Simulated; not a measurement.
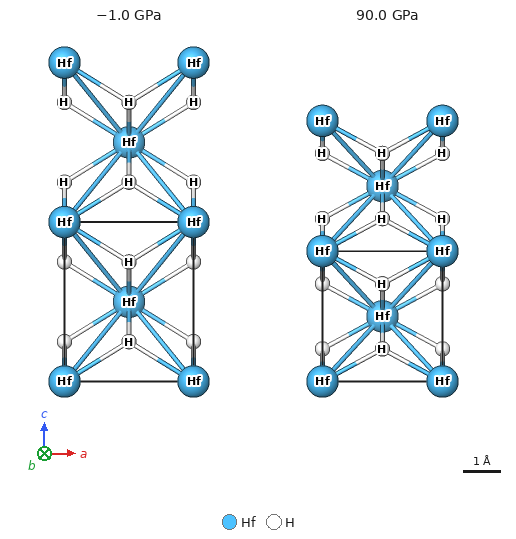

Crystalline HfH2 (set up in I4/mmm), relaxed (cell and atoms) at several target pressures. The picture shows the first and the last member. The picture is a ball-and-stick view of the conventional cell (2 times the calculation's cell), repeated 1 × 1 × 2 with one cell outlined, seen along the b axis. Lengths and directions refer to the drawn axes.

Computed with an electronic-structure code: DFT PBE, scalar-relativistic, plane waves, PAW. Set-up: plane-wave cutoff 420 eV; k-point mesh 16 × 16 × 16 at −1.0 to 12.0, 18 × 18 × 18 at 25.0 to 90.0 GPa; occupations gaussian; smearing width 0.1 eV; no spin polarisation; cell and atoms relaxed; force threshold 0.008 eV/Å.

```
pressure (GPa)  volume (Å³/atom)  a (Å)  c (Å)
          −1.0             8.814  3.498  4.323
           0.0             8.752  3.491  4.308
           1.0             8.692  3.485  4.293
           4.0             8.520  3.468  4.250
          12.0                 ?      ?      ?
          25.0             7.640  3.384  4.003
          50.0             6.959  3.317  3.795
          90.0             6.231  3.253  3.533
```

Q: One row is withheld. What does the calculation give there?

A: Murnaghan's form V = V₀(1 + B′P/B₀)^(−1/B′), with V₀ = 8.752 Å³ from the row at zero pressure, fits the other rows with B₀ = 147 GPa and B′ = 3.18 (largest miss 0.009 Å³). At 12.0 GPa it gives 8.752 × (1 + 3.18 × 12.0/147)^(−1/3.18) = 8.139 Å³ per atom. The calculation gives 8.135 Å³/atom (a = 3.431 Å, c = 4.147 Å). The estimate is 0.004 Å³/atom too high. From the first member to the last: Hf–Hf 3.285 → 2.900 Å, Hf–Hf 3.498 → 3.253 Å, H–Hf 2.056 → 1.851 Å.

The whole series:

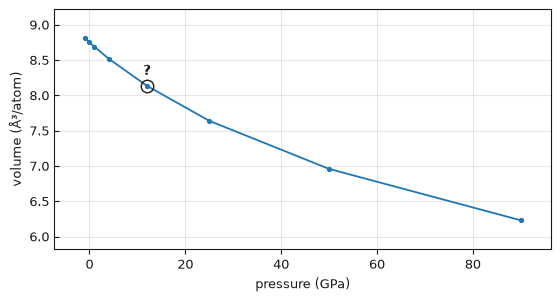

Time and hardware: 8 of the runs behind this (inputs of 3 atoms) took 27 to 68 s of wall time each (median 43 s), on one thread of Arm Neoverse V1 (where recorded). Of these: PBE cell relaxation, 50 s. Some hosts were shared with other jobs. The program was a development build.
